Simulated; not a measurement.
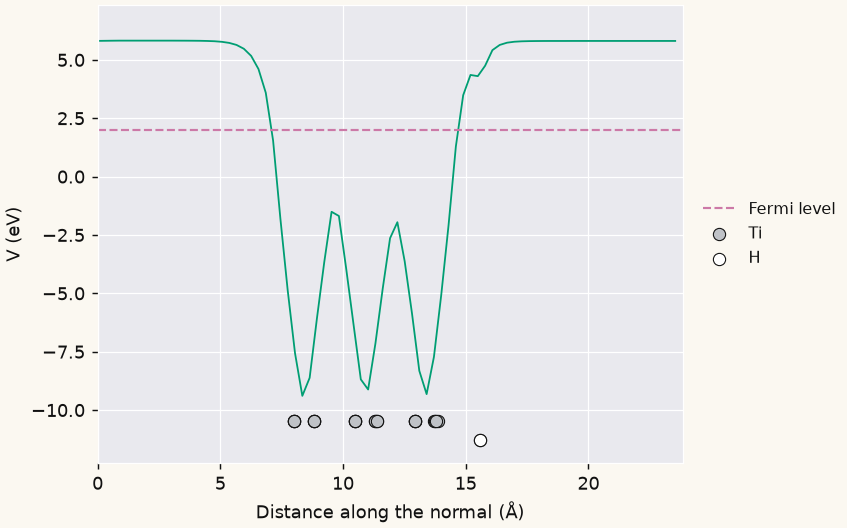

Plane-averaged electrostatic potential energy of an electron across the slab; circles at the bottom mark the heights of the atoms (positions after relaxation).

Input of the run:

```
crystal:
  lattice:
    - [5.772929951, 0.0, 0.0]
    - [0.0, 9.1481646307, 0.0]
    - [0.0, 0.0, 23.8327546571]
  atoms:
    - { symbol: Ti, position: [0.5, 0.375, 0.3356724859] }
    - { symbol: Ti, position: [0.5, 0.875, 0.3356724859] }
    - { symbol: Ti, position: [0.0, 0.375, 0.3356724859] }
    - { symbol: Ti, position: [0.0, 0.875, 0.3356724859] }
    - { symbol: Ti, position: [0.75, 0.125, 0.3706349011] }
    - { symbol: Ti, position: [0.75, 0.625, 0.3706349011] }
    - { symbol: Ti, position: [0.25, 0.125, 0.3706349011] }
    - { symbol: Ti, position: [0.25, 0.625, 0.3706349011] }
    - { symbol: Ti, position: [0.75, 0.375, 0.4405597316] }
    - { symbol: Ti, position: [0.75, 0.875, 0.4405597316] }
    - { symbol: Ti, position: [0.25, 0.375, 0.4405597316] }
    - { symbol: Ti, position: [0.25, 0.875, 0.4405597316] }
    - { symbol: Ti, position: [0.0, 0.125, 0.476350761] }
    - { symbol: Ti, position: [0.0, 0.625, 0.476350761] }
    - { symbol: Ti, position: [0.5, 0.125, 0.476350761] }
    - { symbol: Ti, position: [0.5, 0.625, 0.476350761] }
    - { symbol: Ti, position: [0.0, 0.375, 0.5434323999] }
    - { symbol: Ti, position: [0.0, 0.875, 0.5434323999] }
    - { symbol: Ti, position: [0.5, 0.375, 0.5434323999] }
    - { symbol: Ti, position: [0.5, 0.875, 0.5434323999] }
    - { symbol: Ti, position: [0.25, 0.125, 0.5775606487] }
    - { symbol: Ti, position: [0.25, 0.625, 0.5775606487] }
    - { symbol: Ti, position: [0.75, 0.125, 0.5775606487] }
    - { symbol: Ti, position: [0.75, 0.625, 0.5775606487] }
    - { symbol: H, position: [0.25, 0.125, 0.6916892938] }
    - { symbol: H, position: [0.2180557631, 0.0455335379, 0.6916892938] }
basis:
  ecutwfc: 420
kpoints:
  mp_grid: { grid: [3, 2, 1] }
hamiltonian:
  xc: pbe
  dispersion: d3bj
scf:
  occupations: { method: gaussian, width: 0.1 }
output:
  forces: true
  eigenvalues: true
  write_density: true
  write_potential: true
  elf: true
  volumetric_format: npy
relax:
  adjacent_minimum: "off"
  f_tol: 0.04
  max_steps: 100
  constraints: [{ sites: [0, 1, 2, 3, 4, 5, 6, 7, 8, 9, 10, 11] }]
efield:
  axis: 3
  dipole_correction: true
  ramp_width: 0.04
```

Launched with:
```bash
dft run input.yaml --threads 4 --pin off --max-ram 10240MiB --backend cpu --events-out ev --progress --plain --runs-dir out
```

What is the work function?

Answer. The work function is 3.81 eV on the top face and 3.82 eV on the bottom face. The two vacuum levels nearly agree, so the slab has next to no dipole along its normal.

How thick are slab and vacuum?

Answer. The outermost atoms are 7.6 Å apart, which leaves 16.2 Å of vacuum in a cell 23.8 Å high.

Cost: the PBE+D3(BJ) relaxation behind this (26 atoms in its input) needed 4.8 min (wall time) on 4 threads of Intel Xeon 6975P-C (Granite Rapids), with a peak memory of 3.3 GiB. The host was shared, so the time is rough. The program was a development build.
